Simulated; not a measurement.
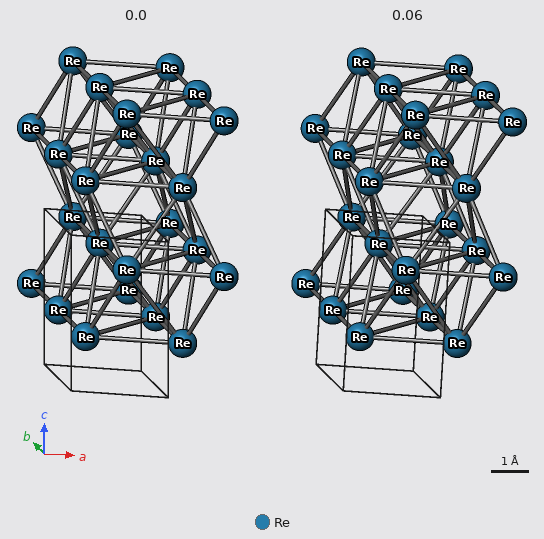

Solid Re (set up in P6_3/mmc), under shear of c along a (cell held, atoms relaxed), with energies (extrapolated to zero smearing) counted from the relaxed crystal, which is the row at zero. The picture shows the first and the last member. The picture is a ball-and-stick view of the cell of the calculation, repeated 2 × 3 × 2 with one cell outlined, seen slightly off an axis.

Computed with an electronic-structure code: DFT PBE, scalar-relativistic, plane waves, PAW. (plane-wave cutoff 420 eV; k-point mesh 18 × 18 × 10; occupations gaussian; smearing width 0.1 eV; no spin polarisation; atoms relaxed in a fixed cell; force threshold 0.008 eV/Å)

| strain | energy (meV/atom) | a (Å) | c (Å) |
| --- | --- | --- | --- |
| 0.0 | 0.00 | 2.775 | 4.484 |
| 0.01 | 0.75 | 2.775 | 4.484 |
| 0.02 | ? | ? | ? |
| 0.03 | 6.72 | 2.775 | 4.486 |
| 0.04 | 11.87 | 2.775 | 4.488 |
| 0.06 | 26.48 | 2.775 | 4.492 |

**Estimate the missing row from the others, and compare with the calculation.**

A parabola through three neighbouring rows (0.0, 0.01, 0.03) gives, with Lagrange weights, (−0.3333)(0.00) + (1.0000)(0.75) + (0.3333)(6.72) = 2.99 meV/atom. The calculation gives 3.00 meV/atom (a = 2.775 Å, c = 4.485 Å). The estimate is 0.01 meV/atom too low. From the first member to the last: Re–Re 2.756 → 2.827 Å, Re–Re 2.756 → 2.692 Å.

The whole series:

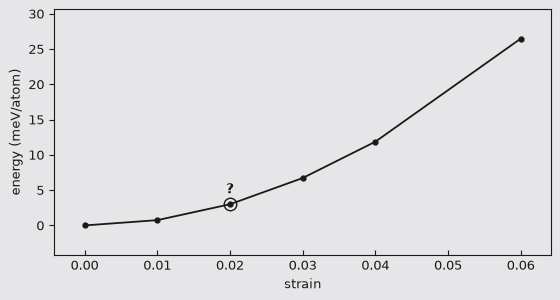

Wall times with 2 atoms in the input, where recorded: PBE single point, 10 s; PBE relaxation (5 runs), 83 s to 2.3 min each. They ran on one thread (processor not recorded). Launch command: `dft run input.yaml --threads 1 --pin off --max-ram 1331MiB --backend cpu --events-out ev --progress --plain --runs-dir out`. This isn't a like-for-like benchmark. The program was a development build.
